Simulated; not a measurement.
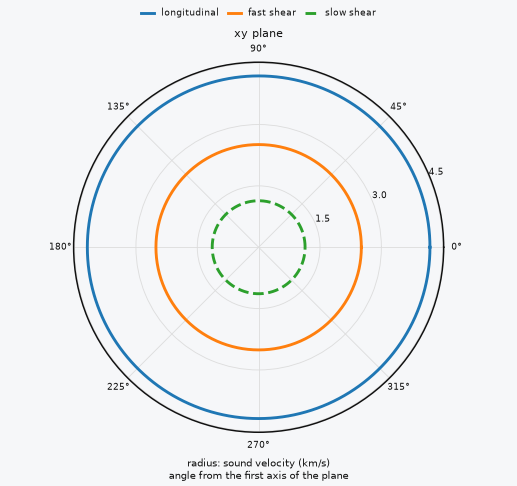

Plotted: sound velocities against the direction of travel in the xy plane, from the elastic constants and the density for SnSe₂, space group P-3m1 (No. 164).

Starting cell:
```yaml
crystal:
  lattice:
    - [3.81100, 0.00000, 0.00000]
    - [-1.90550, 3.30042, 0.00000]
    - [0.00000, 0.00000, 6.13600]
  atoms:
    - { symbol: Sn, position: [0.00000, 0.00000, 0.00000] }
    - { symbol: Se, position: [0.66667, 0.33333, 0.75100] }
    - { symbol: Se, position: [0.33333, 0.66667, 0.24900] }
```

Computed with an electronic-structure code: plane-wave DFT, no spin polarisation; elastic constants in Voigt order on the axes of the given cell. Level: PBEsol.

| setting | value |
| --- | --- |
| k mesh | 7×7×4 |
| occupations | fixed |
| potentials | built-in PAW |
| wave cutoff | 420 eV |
| density cutoff | 1680 eV |
| program settings | xc grid level 2, xc grid task forces |

How fast does sound travel along the Cartesian axes?

Answer. Along x the longitudinal wave runs at 4.19 km/s and the transverse ones at 2.51 and 1.14 km/s; along y the longitudinal wave runs at 4.19 km/s and the transverse ones at 2.51 and 1.14 km/s; along z the longitudinal wave runs at 1.81 km/s and the transverse ones at 1.14 and 1.14 km/s; along x + y they run at 4.19, 2.51 and 1.14 km/s (density 5.95 g/cm³).

Time and hardware: the PBEsol elastic-constant run behind this (3 atoms in its input) took 69 s on 2 threads of Arm Neoverse V2, with a peak memory of 0.44 GiB. Command: `dft run input.yaml --threads 2 --pin off --max-ram 5120MiB --backend cpu --events-out ev --progress --plain --runs-dir out`. The host was shared with other jobs. The program was a development build.
